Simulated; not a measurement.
Run report: AlN, geometry relaxation (part 2 of 2)

Continued. System: AlN (Cmc2₁, 4 atoms in the cell). Method: DFT PBEsol, scalar-relativistic, plane waves, PAW, no spin polarisation; cutoff 420 eV, 9×5×10 k-mesh, Gaussian smearing of 0.02 eV. The structure derives from an entry of the Crystallography Open Database. It belongs to a series of runs on one base structure; here: film's bulk on the substrate's plane, third vector and atoms relaxed.

Geometry of the input (Å; fractional positions):
```
3.0758  0.0000  0.0000
0.0000  5.0477  0.0000
1.5379  0.0000  2.6956
Al 0.3333  -0.0015  0.3333
Al 0.6667  0.4985  0.6667
N  0.3333  0.6165  0.3333
N  0.6667  0.1165  0.6667
```

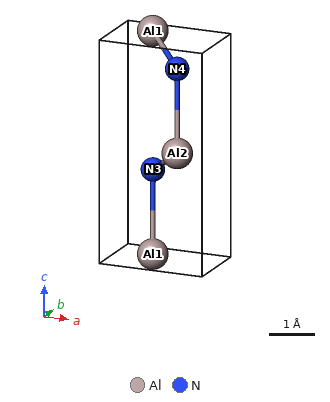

Fig. 1: The geometry at step 3 of the log (ball-and-stick view of the reduced cell, seen slightly off an axis; atoms are numbered from 1 in the order of the input).

### Log, continued
```
SCF iter   1: F=—  HF=-1811.905805 eV  |F-HF|=—  |Δ(HF+E_count)|=         —  Δρ=1.07e-4  dr2=4.41e-6  ethr=2.71e-8  ⟨swp⟩=2.7  Hψ=11084  notcnv=0
preconditioner: auto → none  [insulator: Δε(μ)=4.172 eV  Ē_g=12.999 eV  σ=0.020 eV  W_gap=1.00  n_scr=2 (ndim 8)  ℏωp=22.9 eV  f_vac=0.000  D(μ)=0.00/eV (n_scr^D=0)  ε∞_Penn≈4.1]
SCF iter   2: F=—  HF=-1811.905666 eV  |F-HF|=—  |Δ(HF+E_count)|=   1.39e-4  Δρ=4.22e-5  dr2=4.57e-7  ethr=2.71e-8  ⟨swp⟩=2.4  Hψ=2610  notcnv=0
iter 3 did not close the SCF: its close was put off for the readings that it lacked (scf_convergence_deferred on its scf_iter line)
SCF iter   3: F=-1811.905666 eV  HF=-1811.905666 eV  |F-HF|=1.05e-9  |Δ(HF+E_count)|=   7.86e-8  Δρ=8.72e-6  dr2=1.63e-8  ethr=2.85e-9  ⟨swp⟩=2.0  Hψ=2469  notcnv=0
iter 4 did not close the SCF: its close was put off for the readings that it lacked (scf_convergence_deferred on its scf_iter line)
SCF iter   4: F=-1811.905666 eV  HF=-1811.905666 eV  |F-HF|=2.61e-11  |Δ(HF+E_count)|=  2.89e-10  Δρ=1.12e-6  dr2=1.89e-10  ethr=1.02e-10  ⟨swp⟩=2.0  Hψ=2680  notcnv=0
iter 5 did not close the SCF: its close was put off for the readings that it lacked (scf_convergence_deferred on its scf_iter line)
SCF iter   5: F=-1811.905666 eV  HF=-1811.905666 eV  |F-HF|=4.32e-12  |Δ(HF+E_count)|=  5.64e-11  Δρ=2.80e-7  dr2=9.06e-12  ethr=1.18e-12  ⟨swp⟩=2.2  Hψ=2769  notcnv=0
SCF iter   6: F=-1811.905666 eV  HF=-1811.905666 eV  |F-HF|=2.27e-13  |Δ(HF+E_count)|=  5.68e-12  Δρ=1.48e-8  dr2=3.86e-14  ethr=1.00e-12  ⟨swp⟩=1.0  Hψ=3864  notcnv=0
SCF 5 converged in 6 iterations: F = -1811.905666 eV  dr2 = 3.86e-14
relax step   5: F+E_penalty+E_count = -1811.90566615 eV  Δ(F+E_penalty+E_count) = +2.710e-5 eV  max|allowed force component| = 1.221e-4 eV/Å  Δτ_max = 0.0007 Å  P = -0.075 GPa  Ω = 41.902 Å³  energy of the carried Pulay correction = -3.378e-5 eV  fix = [a, b, gamma]  reactions: a +3.280, b -3.505 GPa  (6 SCF iters, dr2 threshold 2.54e-8 eV, accepted)
iter 1 solved again at ethr=5.45e-9 eV; its pass at ethr=3.10e-3 eV (dr2=8.72e-7 eV) is discarded
SCF iter   1: F=—  HF=-1811.905843 eV  |F-HF|=—  |Δ(HF+E_count)|=         —  Δρ=4.76e-6  dr2=2.47e-9  ethr=5.45e-9  ⟨swp⟩=3.2  Hψ=16340  notcnv=0
SCF iter   2: F=—  HF=-1811.905706 eV  |F-HF|=—  |Δ(HF+E_count)|=   1.38e-4  Δρ=2.40e-6  dr2=7.51e-10  ethr=1.54e-11  ⟨swp⟩=3.2  Hψ=3487  notcnv=0
SCF iter   3: F=—  HF=-1811.905706 eV  |F-HF|=—  |Δ(HF+E_count)|=  1.45e-10  Δρ=1.61e-6  dr2=2.88e-10  ethr=4.69e-12  ⟨swp⟩=1.0  Hψ=1656  notcnv=0
iter 4 did not close the SCF: its close was put off for the readings that it lacked (scf_convergence_deferred on its scf_iter line)
SCF iter   4: F=-1811.905706 eV  HF=-1811.905706 eV  |F-HF|=1.59e-12  |Δ(HF+E_count)|=  2.11e-10  Δρ=1.15e-7  dr2=1.20e-12  ethr=1.80e-12  ⟨swp⟩=2.3  Hψ=2783  notcnv=0
iter 5 did not close the SCF: its close was put off for the readings that it lacked (scf_convergence_deferred on its scf_iter line)
SCF iter   5: F=-1811.905706 eV  HF=-1811.905706 eV  |F-HF|=0.00e0  |Δ(HF+E_count)|=  1.14e-12  Δρ=9.43e-8  dr2=1.33e-12  ethr=1.00e-12  ⟨swp⟩=1.0  Hψ=1656  notcnv=0
iter 6 did not close the SCF: its close was put off for the readings that it lacked (scf_convergence_deferred on its scf_iter line)
SCF iter   6: F=-1811.905706 eV  HF=-1811.905706 eV  |F-HF|=0.00e0  |Δ(HF+E_count)|=  2.27e-13  Δρ=4.63e-8  dr2=2.84e-13  ethr=1.00e-12  ⟨swp⟩=1.0  Hψ=1656  notcnv=0
iter 7 did not close the SCF: its close was put off for the readings that it lacked (scf_convergence_deferred on its scf_iter line)
SCF iter   7: F=-1811.905706 eV  HF=-1811.905706 eV  |F-HF|=4.55e-13  |Δ(HF+E_count)|=    0.00e0  Δρ=2.56e-8  dr2=8.54e-14  ethr=1.00e-12  ⟨swp⟩=1.0  Hψ=1656  notcnv=0
SCF iter   8: F=-1811.905706 eV  HF=-1811.905706 eV  |F-HF|=2.27e-13  |Δ(HF+E_count)|=    0.00e0  Δρ=3.75e-9  dr2=1.76e-15  ethr=1.00e-12  ⟨swp⟩=1.0  Hψ=3864  notcnv=0
SCF 6 converged in 8 iterations: F = -1811.905706 eV  dr2 = 1.76e-15
relax step   6: F+E_penalty+E_count = -1811.90570570 eV  Δ(F+E_penalty+E_count) = -3.955e-5 eV  max|allowed force component| = 1.200e-4 eV/Å  Δτ_max = 0.0000 Å  P = -0.075 GPa  Ω = 41.902 Å³  fix = [a, b, gamma]  reactions: a +3.280, b -3.505 GPa  stress off target by 1.66e-3 GPa on what of the cell is left free  SCF on the basis re-selected at this cell (its energy is not comparable with the rows above)  (8 SCF iters)
```

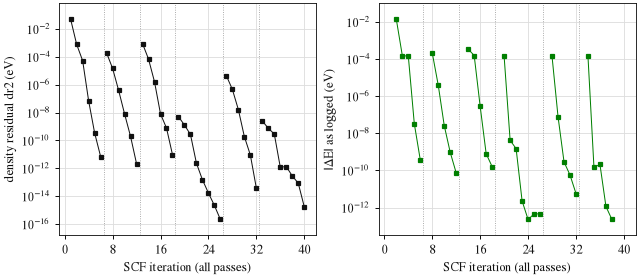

Fig. 2: Convergence of the self-consistent field: density residual dr2 and size of the energy change against the SCF iteration. The dotted lines part the SCF passes of the relaxation: geometry steps, rejected trials and re-solves on a re-selected basis. The 6 passes take 6 to 8 iterations each, 40 in all.

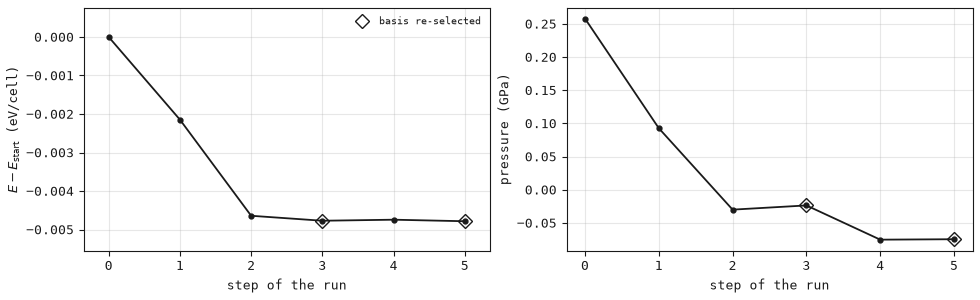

Fig. 3: Progress of the relaxation, step by step (the first geometry is step 0 here and step 1 in the log). The largest moves relative to the cell, 0.011 Å, are those of N3 and N4. Largest moves by element: N 0.011 Å, Al 0.009 Å. The volume changes by +0.1 %, with a stays at 3.076 Å, b 3.103 → 3.106 Å (+0.1 %), c stays at 5.048 Å. Distances before and after: Al1–N3 1.928 → 1.911 Å, Al1–N4 1.878 → 1.888 Å. The space group, which depends on the tolerance, stays Cmc2_1 (No. 36). The energy falls by 4.7 meV per cell of the calculation in 3 geometry steps. The largest force component goes from 0.21 to 0.00012 eV/Å. The pressure goes from 0.26 to −0.07 GPa. The energy change given includes the shifts at the re-selections in mid-walk, which come without any move. A last SCF at the same geometry on a re-selected plane-wave basis shifts the energy by next to nothing (0.0 meV per cell of the calculation). (Atoms are counted from 1 in the order of the input.)

```
basis re-selected at this cell: Δ(F+E_penalty+E_count) = -3.955e-5 eV, ΔP = +0.001 GPa vs the last step (what re-selecting the basis moved, of the pressure what is left beyond the Pulay correction that the steps carried, after the strain that the cell walked since its last selection, with what the two solves' SCF thresholds leave and, on support functions, any second-order correction that the steps lacked; it is no measure of the basis error at this ecutwfc). This SCF's stress stands 1.66e-3 GPa from its target on what of the cell is left free (relax.cell.stress_tol is 1.00e-1 GPa) and its largest allowed force component is 1.20e-4 eV/Å (relax.f_tol is 1.00e-2 eV/Å): within both
SCF converged after 8 iterations
Free energy (F): -1811.905706 eV
Harris-Foulkes:  -1811.905706 eV  (|F-HF|=2.27e-13)
Internal energy: -1811.905706 eV  (E = F + TS)
E sigma→0 (E₀):  -1811.905706 eV
Fermi energy:    8.995938 eV
--- Per-component energies (eV) ---
  E_band       = 28.326680
  E_kinetic    = 317.377233
  E_local      = -446.244695  (includes V_loc(G=0)·N_el)
  E_nonlocal   = 111.283558
  E_hartree    = 153.683287
  E_xc         = -201.338534
  E_vxc        = -214.872990  (∫ρ·V_xc dr)
  E_paw        = -1155.474934  (= ΣΔE_a)
  E_vpaw       = -46.583190  (= ΣTr[D̂ρ^β])
  E_aug_tail   = 0.000189  (compensation charges beyond the density's cutoff)
  E_ewald      = -591.286286
  E_core_change = 0.094476  (= ΣΔE_core)
  E_smearing   = -0.000000  (= −TS)
  E_closure    = -0.000000  (closes the sum)
  Σ components = -1811.905706   (vs F -1811.905706, Δ=0.00e0)
--- Forces (eV/Å), atoms counted from 1 ---
  atom   1  Al    -0.00000154     0.00002846     0.00008512
  atom   2  Al     0.00000154     0.00002846    -0.00008512
  atom   3  N      0.00000070    -0.00002041    -0.00012000
  atom   4  N     -0.00000070    -0.00002041     0.00012000
  max |Σ_I F_I| component: 1.61e-5 eV/Å
--- Stress (GPa, compression-positive) ---
        3.279680       0.000000      -0.000012
        0.000000      -3.505038       0.000000
       -0.000012       0.000000       0.001657
  P = ⅓ Tr σ = -0.0746 GPa (-0.746 kbar)
--- Band table (eV; the first three rows and the last of 138) ---
  k-point 0: bands = ["-8.1165", "-6.0219", "0.9179", "6.1854", "6.3076", "6.8048", "6.8942", "6.9098", "11.0821", "13.7141", "17.3654", "18.0857"]
  k-point 1: bands = ["-7.9884", "-5.9469", "1.0707", "5.5847", "6.1480", "6.2276", "6.8583", "6.8727", "11.6598", "14.2487", "16.8514", "17.2750"]
  k-point 2: bands = ["-7.6204", "-5.7502", "1.5176", "4.2459", "5.0954", "5.8015", "6.6676", "6.7682", "12.6962", "14.9503", "15.4693", "16.6343"]
  k-point 137: bands = ["-5.7948", "-5.5984", "1.4090", "1.7438", "4.5981", "5.1426", "5.5635", "6.0589", "12.1495", "12.8793", "15.9576", "16.6375"]
--- Relaxed structure (4 steps of the walk, 4 accepted, 2 SCFs on fresh bases) ---
  F+E_penalty+E_count = -1811.90570570 eV   max|allowed force component| = 1.200e-4 eV/Å   (the final SCF, on the basis selected at the relaxed cell)
  cell:  # Å, volume = 41.9016 Å³
    - [3.0758056076908025, 6.33405546544111e-27, 7.521839812098925e-6]
    - [1.0397949864237608e-26, 5.0477112833, -3.361579749657971e-19]
    - [1.5379093958575134, -1.7951676014237197e-19, 2.698841676433294]
  atoms:
    - { symbol: Al, position: [0.3337254471806711, -0.0031879470001920486, 0.33254978230273635] }
    - { symbol: Al, position: [0.6662745528193292, 0.4968120529998079, 0.6674502176972636] }
    - { symbol: N, position: [0.3345786082657728, 0.6181879470001922, 0.33084514396093345] }
    - { symbol: N, position: [0.6654213917342275, 0.11818794700019204, 0.6691548560390665] }
```

### Trajectory as extended XYZ (Å, eV, eV/Å), 6 frames, from step=1 to step=6
```
4
Lattice="3.0758 0.0000 0.0000 0.0000 5.0477 0.0000 1.5379 0.0000 2.6956" Properties=species:S:1:pos:R:3:forces:R:3 step=1 energy=-1811.90092 pressure_GPa=0.26
Al    1.5379   -0.0076    0.8985    0.0000  -0.2097  -0.1099
Al    3.0758    2.5162    1.7971    0.0000  -0.2097   0.1099
N     1.5379    3.1120    0.8985    0.0000   0.2097  -0.1276
N     3.0758    0.5881    1.7971    0.0000   0.2097   0.1276
4
Lattice="3.0758 0.0000 0.0000 0.0000 5.0477 0.0000 1.5379 0.0000 2.6973" Properties=species:S:1:pos:R:3:forces:R:3 step=2 energy=-1811.90307 pressure_GPa=0.09
Al    1.5379   -0.0097    0.8993    0.0000  -0.1570  -0.0802
Al    3.0758    2.5141    1.7980    0.0000  -0.1570   0.0802
N     1.5379    3.1141    0.8961    0.0000   0.1570  -0.0854
N     3.0758    0.5902    1.8012    0.0000   0.1570   0.0854
4
Lattice="3.0758 0.0000 0.0000 0.0000 5.0477 0.0000 1.5379 0.0000 2.6982" Properties=species:S:1:pos:R:3:forces:R:3 step=3 energy=-1811.90556 pressure_GPa=-0.03
Al    1.5379   -0.0161    0.8966    0.0000  -0.0003   0.0044
Al    3.0758    2.5077    1.8015    0.0000  -0.0003  -0.0044
N     1.5379    3.1205    0.8933    0.0000   0.0003  -0.0008
N     3.0758    0.5966    1.8048    0.0000   0.0003   0.0008
4
Lattice="3.0758 0.0000 0.0000 0.0000 5.0477 0.0000 1.5379 0.0000 2.6982" Properties=species:S:1:pos:R:3:forces:R:3 step=4 energy=-1811.90569 pressure_GPa=-0.02
Al    1.5379   -0.0161    0.8966    0.0000  -0.0003   0.0044
Al    3.0758    2.5077    1.8015    0.0000  -0.0003  -0.0044
N     1.5379    3.1205    0.8933    0.0000   0.0003  -0.0008
N     3.0758    0.5966    1.8048    0.0000   0.0003   0.0008
4
Lattice="3.0758 0.0000 0.0000 0.0000 5.0477 0.0000 1.5379 0.0000 2.6988" Properties=species:S:1:pos:R:3:forces:R:3 step=5 energy=-1811.90567 pressure_GPa=-0.08
Al    1.5379   -0.0161    0.8975    0.0000   0.0000   0.0001
Al    3.0758    2.5078    1.8013    0.0000   0.0000  -0.0001
N     1.5379    3.1204    0.8929    0.0000   0.0000  -0.0001
N     3.0758    0.5966    1.8059    0.0000   0.0000   0.0001
4
Lattice="3.0758 0.0000 0.0000 0.0000 5.0477 0.0000 1.5379 0.0000 2.6988" Properties=species:S:1:pos:R:3:forces:R:3 step=6 energy=-1811.90571 pressure_GPa=-0.07
Al    1.5379   -0.0161    0.8975    0.0000   0.0000   0.0001
Al    3.0758    2.5078    1.8013    0.0000   0.0000  -0.0001
N     1.5379    3.1204    0.8929    0.0000   0.0000  -0.0001
N     3.0758    0.5966    1.8059    0.0000   0.0000   0.0001
```

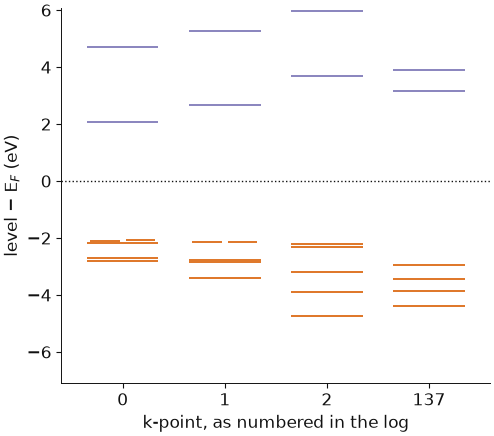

Fig. 4: Kohn–Sham levels near the Fermi level (dotted) at the few k-points that the log prints; levels within 0.02 eV of each other stand side by side. Among these points the highest filled and lowest empty levels are 4.17 eV apart, which is the gap on the mesh.

### Key numbers

```json
{"quantity": "outcome", "value": "converged"}
{"quantity": "space group (tolerance 0.01 Å)", "value": "Cmc2₁ (36)"}
{"quantity": "electrons treated", "value": "16"}
{"quantity": "free energy", "value": "−1811.9057 eV"}
{"quantity": "Fermi energy", "value": "8.996 eV"}
{"quantity": "gap on the k-point mesh", "value": "4.17 eV"}
{"quantity": "pressure", "value": "−0.07 GPa"}
{"quantity": "final volume", "value": "41.90 Å³"}
{"quantity": "largest force (length of the vector) at the end", "value": "under 0.001 eV/Å"}
{"quantity": "final cell", "value": "a = 3.076 Å, b = 5.048 Å, c = 3.106 Å, α = 90.00°, β = 60.32°, γ = 90.00°"}
{"quantity": "wall time", "value": "15 s (CPU time 56 s)"}
{"quantity": "peak memory", "value": "0.41 GiB"}
```

The program warns: the k-point mesh lowers the symmetry that the run can use.

Hardware: 4 threads of Arm Neoverse V1. The host was shared with other jobs. The program was a development build.
